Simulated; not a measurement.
# VGa$_{17}$Se$_{27}$ (cell with a defect): what the fields show

The calculation's input:

```
crystal:
  lattice:
    - [-11.4809146088, 0.0, 0.0]
    - [0.0, 11.5197413456, 0.0]
    - [5.7404573044, -5.7598706728, -8.3092995366]
  atoms:
    - { symbol: V, position: [0.6683978268, 0.9988489826, 0.670128987], spin: 4.0 }
    - { symbol: Ga, position: [0.3285152866, 0.9899085711, 0.6591909173] }
    - { symbol: Ga, position: [0.9973422973, 0.9899085711, 0.6591909173] }
    - { symbol: Ga, position: [0.6629521703, 0.655984064, 0.9928223437] }
    - { symbol: Ga, position: [0.6630521031, 0.3230890576, 0.3262238537] }
    - { symbol: Ga, position: [0.3298093939, 0.6563054632, 0.9929521212] }
    - { symbol: Ga, position: [0.3298384172, 0.3230890576, 0.3262238537] }
    - { symbol: Ga, position: [0.9965368401, 0.655984064, 0.9928223437] }
    - { symbol: Ga, position: [0.9964793256, 0.3229753755, 0.3262919846] }
    - { symbol: Ga, position: [0.6640893693, 0.6664090498, 0.6615120719] }
    - { symbol: Ga, position: [0.3294466473, 0.668678127, 0.6595019917] }
    - { symbol: Ga, position: [0.9967220111, 0.668678127, 0.6595019917] }
    - { symbol: Ga, position: [0.6635255824, 0.3388712317, 0.9967683438] }
    - { symbol: Ga, position: [0.6631730058, 0.0034977839, 0.3245053771] }
    - { symbol: Ga, position: [0.330365831, 0.3366790063, 0.9940649954] }
    - { symbol: Ga, position: [0.3279990379, 0.0034977839, 0.3245053771] }
    - { symbol: Ga, position: [0.9999094281, 0.3388712317, 0.9967683438] }
    - { symbol: Ga, position: [0.9957721461, 0.0026004141, 0.3248776255] }
    - { symbol: Se, position: [0.5899984108, 0.4090522019, 0.513330155] }
    - { symbol: Se, position: [0.2564781805, 0.4118387333, 0.5127857765] }
    - { symbol: Se, position: [0.9229742626, 0.4118387333, 0.5127857765] }
    - { symbol: Se, position: [0.5872716514, 0.0815262436, 0.8453611042] }
    - { symbol: Se, position: [0.5894524113, 0.7462515092, 0.1785939986] }
    - { symbol: Se, position: [0.2564447864, 0.0791846271, 0.8462229062] }
    - { symbol: Se, position: [0.2558082539, 0.7462515092, 0.1785939986] }
    - { symbol: Se, position: [0.9247561195, 0.0815262436, 0.8453611042] }
    - { symbol: Se, position: [0.9227147711, 0.7457668659, 0.1787628756] }
    - { symbol: Se, position: [0.5895010226, 0.7661506479, 0.8461386309] }
    - { symbol: Se, position: [0.2563100149, 0.7663694344, 0.8459533631] }
    - { symbol: Se, position: [0.923304275, 0.7661506479, 0.8461386309] }
    - { symbol: Se, position: [0.5900256268, 0.4369838169, 0.1834285658] }
    - { symbol: Se, position: [0.5872113733, 0.0908316605, 0.5077560799] }
    - { symbol: Se, position: [0.2600696056, 0.4369838169, 0.1834285658] }
    - { symbol: Se, position: [0.2551085007, 0.0992496747, 0.5112912372] }
    - { symbol: Se, position: [0.9238209465, 0.434137731, 0.1809752264] }
    - { symbol: Se, position: [0.9228494032, 0.0992496747, 0.5112912372] }
    - { symbol: Se, position: [0.5832361437, 0.7555956615, 0.4998056208] }
    - { symbol: Se, position: [0.244382218, 0.7422908208, 0.4862206972] }
    - { symbol: Se, position: [0.9085051459, 0.7422908208, 0.4862206972] }
    - { symbol: Se, position: [0.5769892583, 0.4093556408, 0.820311234] }
    - { symbol: Se, position: [0.576187473, 0.0762310734, 0.1499983663] }
    - { symbol: Se, position: [0.243183962, 0.4092944372, 0.8197012573] }
    - { symbol: Se, position: [0.24047756, 0.0762310734, 0.1499983663] }
    - { symbol: Se, position: [0.9099886424, 0.4093556408, 0.820311234] }
    - { symbol: Se, position: [0.9090232903, 0.0761351272, 0.1513799139] }
  host:
    lattice:
      - [-1.9134857681, 5.7598706728, 2.7697665122]
      - [1.9134857681, -5.7598706728, 2.7697665122]
      - [1.9134857681, 5.7598706728, -2.7697665122]
    atoms:
      - { symbol: Ga, position: [0.6699453759, 0.0097732317, 0.6601721442] }
      - { symbol: Ga, position: [0.3496010875, 0.0097732317, 0.3398278558] }
      - { symbol: Se, position: [0.386027543, 0.2299275224, 0.1561000206] }
      - { symbol: Se, position: [0.0738275018, 0.2299275224, 0.8438999794] }
      - { symbol: Se, position: [0.7705984819, 0.2705984819, 0.5] }
basis:
  ecutwfc: 420
  xc_grid: 2
kpoints:
  mp_grid: { grid: [2, 2, 2], shift: [0.0, 0.0, 0.0] }
hamiltonian:
  xc: pbesol
scf:
  occupations: { method: gaussian, width: 0.01 }
output:
  forces: true
  stress: false
  eigenvalues: true
  populations: true
  charged_corrections:
    defect_position: [0.66340892, 0.99024773, 0.66015118]
    epsilon: [[13.97, 0.0, 0.0], [0.0, 10.7553, 0.0], [0.0, 0.0, 10.7298]]
  write_density: true
  write_potential: true
  elf: true
  volumetric_format: npy
magnetization:
  spin_polarized: true
relax:
  adjacent_minimum: "off"
  f_tol: 0.025
  max_steps: 45
```

Launched as:

```sh
dft run input.yaml --threads 4 --pin off --max-ram 10240MiB --backend cpu --events-out ev --progress --plain --runs-dir out
```

Spin-polarised.

Computed with DFT PBEsol, scalar-relativistic, plane waves, PAW.

Core electrons are frozen (PAW), and the valence fields are smoothed inside the atomic spheres.

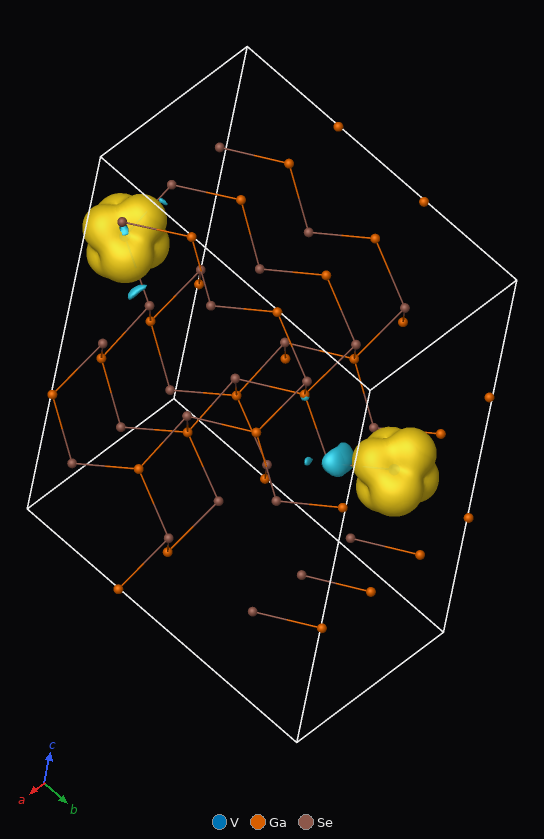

Figure 1. Isosurfaces of the spin density (up minus down) at +0.02 (yellow) and −0.02 e/Å³ (cyan), seen slightly off an axis. Sticks mark near contacts.

Q: Where is the spin, and how is it ordered?

A: The spin density sits on V: +1.5 μB in one cell of 45 atoms, with smaller moments on other sites: Se (up to −0.05 μB): a single local moment. The cell of the calculation (45 atoms) carries 2.0 μB of net spin moment.

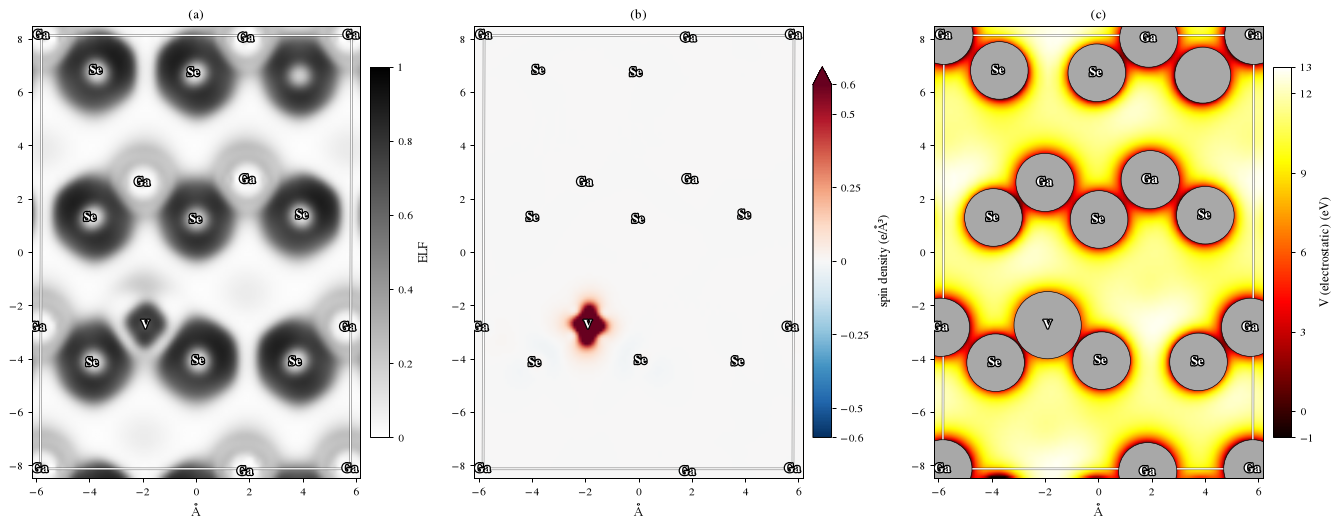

Figure 2. (a) electron localisation function; (b) spin density; (c) electrostatic potential (local pseudopotential plus Hartree) felt by an electron on the (110) plane of the calculation cell. Grey discs cover the atomic cores in the potential map.

Q: What does the map show?

A:
- Atoms in the plane: V, Ga and Se.
- Atoms just off the plane (Se, 0.3 Å away) can leave unmarked features too.
- Ga–Se (2.34 Å): the ELF is about 0.70 at the midpoint.
- V–Se (2.41 Å): the ELF is about 0.60 at the midpoint.
- Ga–Se (2.46 Å): the ELF is about 0.70 at the midpoint.
- The ELF also peaks beside Se, away from the bonds: non-bonding electrons, paired or unpaired.
- The features right at V and Ga lie inside the PAW spheres, where the map follows smoothed inner orbitals and isn't to be read closely.
- Outside the cores the potential energy rises away from the atoms and is highest about 2.0 Å from the nearest atoms; its zero is arbitrary.

Q: Does the calculation make it a metal, or give it a gap?

A: It is gapped, with a Kohn–Sham gap of 0.45 eV on the k-point mesh (the band edges may lie off the mesh, which would make the gap smaller).
